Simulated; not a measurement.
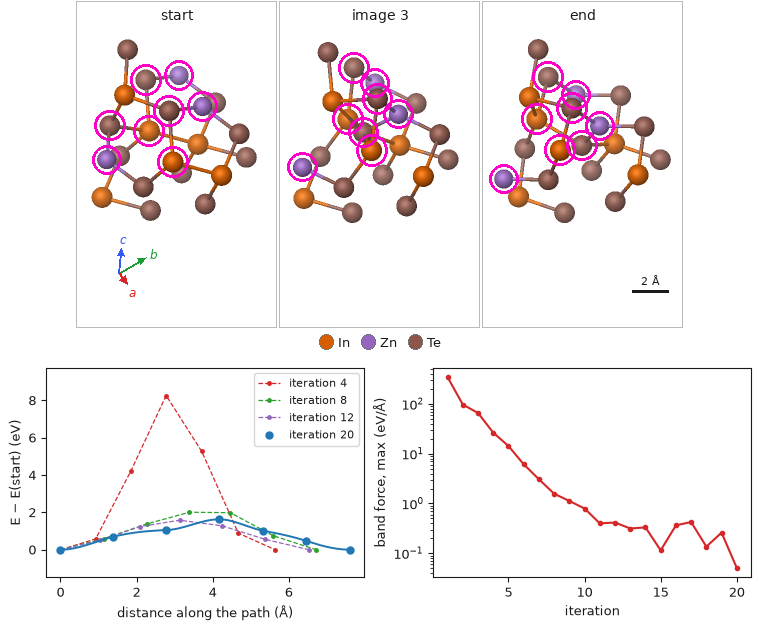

NEB run on a defect cell of composition Zn₂In₄Te₇ with a Te vacancy (13 atoms in the cell). Images are numbered from 0 (start) to 6 (end). The plot follows the band through its iterations. A ball-and-stick model of the atoms within 5.6 Å of the middle of the path, seen slightly off an axis. The atoms that move most are ringed. Bonds to atoms that aren't drawn are left out.

All numbers below come from DFT, PAW plane waves, PBEsol.

Input file:
```yaml
crystal:
  lattice:
    - [0.0, 6.145947, -2.5e-07]
    - [6.145947, 0.0, -2.5e-07]
    - [6.1459465, 6.1459465, -12.2878785]
  atoms:
    - { symbol: In, position: [0.50503443, 0.49977033, 0.0002157] }
    - { symbol: In, position: [0.74738804, 0.24440415, 0.2523648] }
    - { symbol: Zn, position: [-0.00050747, -0.0004689, -0.00100541] }
    - { symbol: Te, position: [0.37594482, 0.37611486, 0.37503292] }
    - { symbol: Te, position: [0.62672368, 0.12519451, 0.12516141] }
    - { symbol: Te, position: [0.12083031, 0.62304374, 0.12441748] }
    - { symbol: In, position: [0.49761573, 0.49717236, 0.50255911] }
    - { symbol: In, position: [0.75034261, 0.24854579, 0.74968293] }
    - { symbol: Zn, position: [-0.00044933, -0.00251103, 0.4990771] }
    - { symbol: Te, position: [0.37096688, 0.37385882, 0.87629368] }
    - { symbol: Te, position: [0.62080839, 0.12267173, 0.62594559] }
    - { symbol: Te, position: [0.8758735, 0.87722807, 0.87749158] }
    - { symbol: Te, position: [0.12156787, 0.62642135, 0.62539373] }
kpoints:
  mp_grid: { grid: [3, 3, 1] }
magnetization:
  spin_polarized: false
scf:
  occupations: { method: cold, width: 0.15 }
hamiltonian:
  pseudopotentials: { kind: paw }
  xc: pbesol
basis:
  ecutwfc: 420
neb:
  images: 5
  relax_end_points: true
  climbing: true
  f_tol: 0.1
  max_iterations: 40
  order_check: false
  final_atoms:
    - { symbol: In, position: [0.50503443, 0.49977033, 0.0002157] }
    - { symbol: In, position: [0.74738804, 0.24440415, 0.2523648] }
    - { symbol: Zn, position: [-0.00050747, -0.0004689, -0.00100541] }
    - { symbol: Te, position: [0.37594482, 0.37611486, 0.37503292] }
    - { symbol: Te, position: [0.62672368, 0.12519451, 0.12516141] }
    - { symbol: Te, position: [0.12083031, 0.62304374, 0.12441748] }
    - { symbol: In, position: [0.49761573, 0.49717236, 0.50255911] }
    - { symbol: In, position: [0.75034261, 0.24854579, 0.74968293] }
    - { symbol: Zn, position: [-0.00044933, -0.00251103, 0.4990771] }
    - { symbol: Te, position: [0.37096688, 0.37385882, 0.87629368] }
    - { symbol: Te, position: [0.8712254, 0.86953757, 0.37475286] }
    - { symbol: Te, position: [0.8758735, 0.87722807, 0.87749158] }
    - { symbol: Te, position: [0.12156787, 0.62642135, 0.62539373] }
```

Command:
```bash
dft run input.yaml --threads 4 --pin off --max-ram 8192MiB --backend cpu --events-out ev --progress --plain --runs-dir out
```

Question: How did the profile develop, and is the result final?

Answer: The run is converged, with reservations. The band converged in 20 iterations. The largest component of the band force went from 340 to 0.051 eV/Å. The climbing image converged on the top of the path. Its curvatures weren't checked. The force threshold of 0.1 eV/Å is loose, so the barrier is approximate. The first iteration put the highest image at 87.69 eV. The barrier is about 1.63 eV in both directions, with image 3 at the top; the ends have nearly the same energy.

Limits of the set-up: the periodic images lie only 6.1 Å apart, so the values are limited by the cell's size.

The run behind this (13 atoms in its input) needed 16 min of wall time on 4 threads of Intel Xeon Platinum 8488C (Sapphire Rapids), with a peak memory of 2.3 GiB. The host was shared with other jobs. The program was a development build.
